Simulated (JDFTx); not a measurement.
Ta$_{3}$N: single-point calculation at one volume of an equation of state

- system: Ta$_{3}$N (P-3m1, 4 atoms in the cell)
- method: Kohn-Sham DFT of a periodic cell, PBEsol, PseudoDojo-SR-PBEsol-0.4.1-standard, no spin polarisation (JDFTx 1.7.0 (patched build))

The structure derives from a Materials Project entry. It belongs to a series of runs on one base structure; here: volume scaled by 1.0.

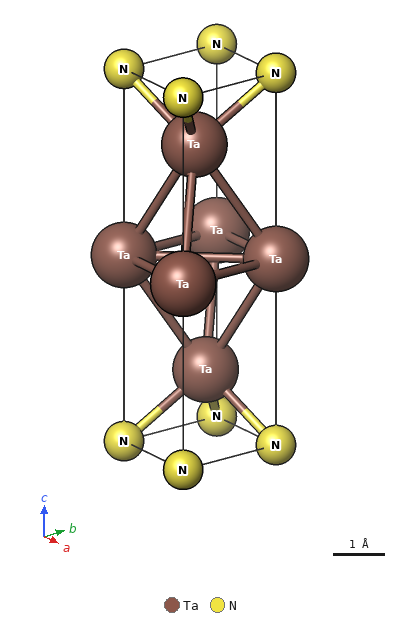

The structure as given in the input (ball-and-stick view of the cell of the calculation, seen slightly off an axis). An atom can appear more than once, as a periodic image.

### Input file
```
lattice \
    5.7300728857    -2.8650364429     0.0000000000 \
    0.0000000000     4.9623886845     0.0000000000 \
    0.0000000000     0.0000000000    14.2185582542
coords-type Lattice
ion Ta     0.6666666667     0.3333333333     0.8260700000 1
ion Ta     0.3333333333     0.6666666667     0.1739300000 1
ion Ta     0.0000000000     0.0000000000     0.5000000000 1
ion N      0.0000000000     0.0000000000     0.0000000000 1

ion-species pseudo/Ta.upf
ion-species pseudo/N.upf
elec-cutoff 42 336
elec-ex-corr gga-PBEsol
kpoint-folding 10 10 4
elec-smearing Fermi 0.0018374661
elec-n-bands 30
electronic-SCF nIterations 100 energyDiffThreshold 1e-09
electronic-minimize nIterations 30 energyDiffThreshold 1e-7
forces-output-coords Cartesian

dump-name run.$VAR
dump End Ecomponents EigStats BandEigs Kpoints Forces Stress
```

Run on 1 thread of Intel Xeon (Granite Rapids), 32 GiB of memory available, shared host.

Run as:
```bash
jdftx -c 1 -i Ta3N.in -o Ta3N.out
```

### Log
```
*************** JDFTx 1.7.0 (patched build) ***************

Input parsed successfully to the following command list (including defaults):
[... the input with its defaults ...]

---------- Setting up symmetries ----------

Found 24 point-group symmetries of the bravais lattice
Found 12 space-group symmetries with basis
Applied RMS atom displacement 2.33929e-10 bohrs to make symmetries exact.

---------- Initializing the Grid ----------
R =
[      5.73007     -2.86504            0  ]
[            0      4.96239            0  ]
[            0            0      14.2186  ]
unit cell volume = 404.303
G =
[    1.09653   0.633081         -0  ]
[          0    1.26616          0  ]
[          0         -0     0.4419  ]
Minimum fftbox size, Smin = [  48  48  120  ]
Chosen fftbox size, S = [  48  48  120  ]

---------- Initializing tighter grid for wavefunction operations ----------
R =
[      5.73007     -2.86504            0  ]
[            0      4.96239            0  ]
[            0            0      14.2186  ]
unit cell volume = 404.303
G =
[    1.09653   0.633081         -0  ]
[          0    1.26616          0  ]
[          0         -0     0.4419  ]
Minimum fftbox size, Smin = [  36  36  84  ]
Chosen fftbox size, S = [  36  36  84  ]

---------- Exchange Correlation functional ----------
Initalized PBEsol GGA exchange.
Initalized PBEsol GGA correlation.

---------- Setting up pseudopotentials ----------
Width of ionic core gaussian charges (only for fluid interactions / plotting) set to 0

Reading pseudopotential file 'pseudo/Ta.upf':
  'Ta' pseudopotential, 'PBESOL' functional
  Generated using ONCVPSP code by D. R. Hamann
  13 valence electrons, 4 orbitals, 8 projectors, 1001 radial grid points, with lMax = 3
    5S    l: 0   occupation:  2.0   eigenvalue: -2.683866
    5P    l: 1   occupation:  6.0   eigenvalue: -1.448529
    5D    l: 2   occupation:  3.0   eigenvalue: -0.133056
    6S    l: 0   occupation:  2.0   eigenvalue: -0.201047
  Core radius for overlap checks: 2.22 bohrs.

Reading pseudopotential file 'pseudo/N.upf':
  'N' pseudopotential, 'PBESOL' functional
  Generated using ONCVPSP code by D. R. Hamann
  5 valence electrons, 2 orbitals, 4 projectors, 1001 radial grid points, with lMax = 1
    2S    l: 0   occupation:  2.0   eigenvalue: -0.678237
    2P    l: 1   occupation:  3.0   eigenvalue: -0.258576
  Core radius for overlap checks: 1.31 bohrs.

Initialized 2 species with 4 total atoms.

Folded 1 k-points by 10x10x4 to 400 k-points.

---------- Setting up k-points, bands, fillings ----------
Reduced to 50 k-points under symmetry.
Computing the number of bands and number of electrons
Calculating initial fillings.
nElectrons:  44.000000   nBands: 30   nStates: 50

----- Setting up reduced wavefunction bases (one per k-point) -----
average nbasis = 5256.758 , ideal nbasis = 5256.231

---------- Setting up ewald sum ----------
Optimum gaussian width for ewald sums = 2.341364 bohr.
Real space sum over 1183 unit cells with max indices [  6  6  3  ]
Reciprocal space sum over 2783 terms with max indices [  5  5  11  ]

---------- Allocating electronic variables ----------
Initializing wave functions:  linear combination of atomic orbitals
Ta pseudo-atom occupations:   s ( 2 2 )  p ( 6 )  d ( 3 )
N pseudo-atom occupations:   s ( 2 )  p ( 3 )
	FillingsUpdate:  mu: +0.700842020  nElectrons: 44.000000
LCAOMinimize: Iter:   0  F: -187.0737312805038925  |grad|_K:  4.247e-03  alpha:  1.000e+00
	FillingsUpdate:  mu: +0.714196434  nElectrons: 44.000000
LCAOMinimize: Iter:   1  F: -187.2228142469556929  |grad|_K:  1.568e-03  alpha:  2.110e-01  linmin: -1.084e-01  cgtest:  4.160e-01
LCAOMinimize: Encountered beta<0, resetting CG.
[... 13 lines of inner loops ...]
LCAOMinimize: Iter:   8  F: -187.2335215280781426  |grad|_K:  1.354e-06  alpha:  1.388e-01  linmin: -9.109e-04  cgtest:  9.573e-03
	FillingsUpdate:  mu: +0.709725780  nElectrons: 44.000000
LCAOMinimize: Iter:   9  F: -187.2335215439973979  |grad|_K:  5.300e-07  alpha:  2.834e-01  linmin: -4.257e-05  cgtest: -1.708e-03
LCAOMinimize: Converged (|Delta F|<1.000000e-06 for 2 iters).

-------- Electronic minimization -----------
Will mix electronic density at each iteration.
	FillingsUpdate:  mu: +0.709725780  nElectrons: 44.000000
	FillingsUpdate:  mu: +0.694074118  nElectrons: 44.000000
SCF: Cycle:  0   F: -187.395789569638879   dF: -1.623e-01   |Residual|: 1.398e-01   |deigs|: 1.114e-02
	FillingsUpdate:  mu: +0.686916635  nElectrons: 44.000000
SCF: Cycle:  1   F: -187.406007785292530   dF: -1.022e-02   |Residual|: 6.623e-02   |deigs|: 1.564e-02
	FillingsUpdate:  mu: +0.681217206  nElectrons: 44.000000
SCF: Cycle:  2   F: -187.408948650063820   dF: -2.941e-03   |Residual|: 1.418e-02   |deigs|: 1.280e-02
	FillingsUpdate:  mu: +0.680783285  nElectrons: 44.000000
SCF: Cycle:  3   F: -187.409011562615120   dF: -6.291e-05   |Residual|: 6.843e-03   |deigs|: 7.759e-04
	FillingsUpdate:  mu: +0.681171591  nElectrons: 44.000000
SCF: Cycle:  4   F: -187.408976798812603   dF: +3.476e-05   |Residual|: 2.587e-03   |deigs|: 1.139e-03
	FillingsUpdate:  mu: +0.681079546  nElectrons: 44.000000
SCF: Cycle:  5   F: -187.409031011918302   dF: -5.421e-05   |Residual|: 1.130e-03   |deigs|: 3.028e-04
	FillingsUpdate:  mu: +0.680931244  nElectrons: 44.000000
SCF: Cycle:  6   F: -187.409032292749259   dF: -1.281e-06   |Residual|: 5.227e-04   |deigs|: 3.619e-04
	FillingsUpdate:  mu: +0.680972135  nElectrons: 44.000000
SCF: Cycle:  7   F: -187.409032819379178   dF: -5.266e-07   |Residual|: 1.377e-04   |deigs|: 8.675e-05
	FillingsUpdate:  mu: +0.680980784  nElectrons: 44.000000
SCF: Cycle:  8   F: -187.409033002393613   dF: -1.830e-07   |Residual|: 1.958e-05   |deigs|: 2.659e-05
	FillingsUpdate:  mu: +0.680978112  nElectrons: 44.000000
SCF: Cycle:  9   F: -187.409033108734945   dF: -1.063e-07   |Residual|: 1.534e-05   |deigs|: 1.553e-05
	FillingsUpdate:  mu: +0.680978541  nElectrons: 44.000000
SCF: Cycle: 10   F: -187.409033150645882   dF: -4.191e-08   |Residual|: 8.218e-06   |deigs|: 1.306e-05
	FillingsUpdate:  mu: +0.680979005  nElectrons: 44.000000
SCF: Cycle: 11   F: -187.409033163532797   dF: -1.289e-08   |Residual|: 3.131e-06   |deigs|: 1.145e-05
	FillingsUpdate:  mu: +0.680979093  nElectrons: 44.000000
SCF: Cycle: 12   F: -187.409033169729156   dF: -6.196e-09   |Residual|: 1.479e-06   |deigs|: 1.121e-05
	FillingsUpdate:  mu: +0.680979009  nElectrons: 44.000000
SCF: Cycle: 13   F: -187.409033172126698   dF: -2.398e-09   |Residual|: 8.957e-07   |deigs|: 1.050e-05
	FillingsUpdate:  mu: +0.680978922  nElectrons: 44.000000
SCF: Cycle: 14   F: -187.409033172994754   dF: -8.681e-10   |Residual|: 4.966e-07   |deigs|: 9.471e-06
	FillingsUpdate:  mu: +0.680978946  nElectrons: 44.000000
SCF: Cycle: 15   F: -187.409033173389389   dF: -3.946e-10   |Residual|: 3.840e-07   |deigs|: 1.017e-05
SCF: Converged (|Delta E|<1.000000e-09 for 2 iters).

Setting wave functions to eigenvectors of Hamiltonian

# Stress tensor in Cartesian coordinates [Eh/a0^3]:
[  0.000282326            0            0  ]
[            0  0.000282326            0  ]
[            0            0    0.0002611  ]

# Ionic positions in lattice coordinates:
ion Ta   0.666666666666667   0.333333333333333   0.826070000000000 1
ion Ta   0.333333333333333   0.666666666666667   0.173930000000000 1
ion Ta   0.000000000000000   0.000000000000000   0.500000000000000 1
ion N   0.000000000000000   0.000000000000000   0.000000000000000 1

# Forces in Cartesian coordinates:
force Ta  -0.000000000000000   0.000000000000000   0.007705709396738 1
force Ta   0.000000000000000  -0.000000000000000  -0.007705709396741 1
force Ta   0.000000000000000  -0.000000000000000  -0.000000000000000 1
force N   0.000000000000000   0.000000000000000   0.000000000000000 1

# Energy components:
   Eewald =     -155.6051774512499151
       EH =       25.2900822298477657
     Eloc =      -99.1952894176533988
      Enl =       12.6566941001266375
      Exc =      -47.1105009110082165
 Exc_core =       18.2518868302797301
       KE =       58.3042008648925005
-------------------------------------
     Etot =     -187.4081037547649089
       TS =        0.0009294186244677
-------------------------------------
        F =     -187.4090331733893890

IonicMinimize: Iter:   0  F: -187.409033173389389  |grad|_K:  3.146e-03
IonicMinimize: None of the convergence criteria satisfied after 0 iterations.

#--- Lowdin population analysis ---
# oxidation-state Ta +0.390 +0.390 +0.176
# oxidation-state N -0.639

Dumping 'run.eigStats' ...
	eMin: -1.829207 at state 0 ( [ +0.000000 +0.000000 +0.000000 ] spin 0 )
	HOMO: +0.680969 at state 37 ( [ +0.200000 +0.200000 +0.000000 ] spin 0 )
	mu  : +0.680979
	LUMO: +0.681629 at state 5 ( [ +0.000000 +0.100000 +0.500000 ] spin 0 )
	eMax: +0.889601 at state 19 ( [ +0.000000 +0.500000 +0.000000 ] spin 0 )
	HOMO-LUMO gap: +0.000660
	Optical gap  : +0.010155 at state 4 ( [ +0.000000 +0.100000 +0.250000 ] spin 0 )
Done!
```

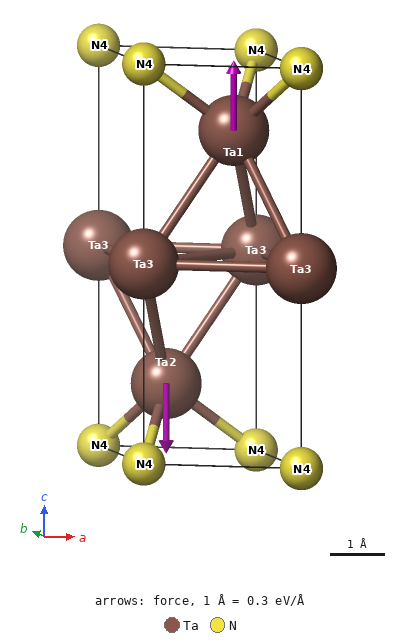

Forces on the atoms as pink arrows (ball-and-stick view of the cell of the calculation, seen slightly off an axis; atoms are numbered from 1 in the order of the input). The largest act on Ta1, Ta2 (0.40 eV/Å). The geometry is not a stationary point of this energy.

### Results in brief

```json
{"quantity": "outcome", "value": "converged"}
{"quantity": "space group (tolerance 0.01 Å)", "value": "P-3m1 (164)"}
{"quantity": "electrons treated", "value": "44"}
{"quantity": "free energy", "value": "−5099.6596 eV"}
{"quantity": "Fermi energy", "value": "18.530 eV"}
{"quantity": "gap on the k-point mesh", "value": "none (metallic)"}
{"quantity": "pressure", "value": "−8.10 GPa"}
{"quantity": "largest force (length of the vector)", "value": "0.396 eV/Å"}
{"quantity": "wall time", "value": "3.9 min"}
{"quantity": "peak memory", "value": "0.63 GiB"}
```

### Notes

Spin–orbit coupling is left out, which matters for Ta. The cell is under a tension of 8.1 GPa at this level, so it is not at its volume of zero pressure.
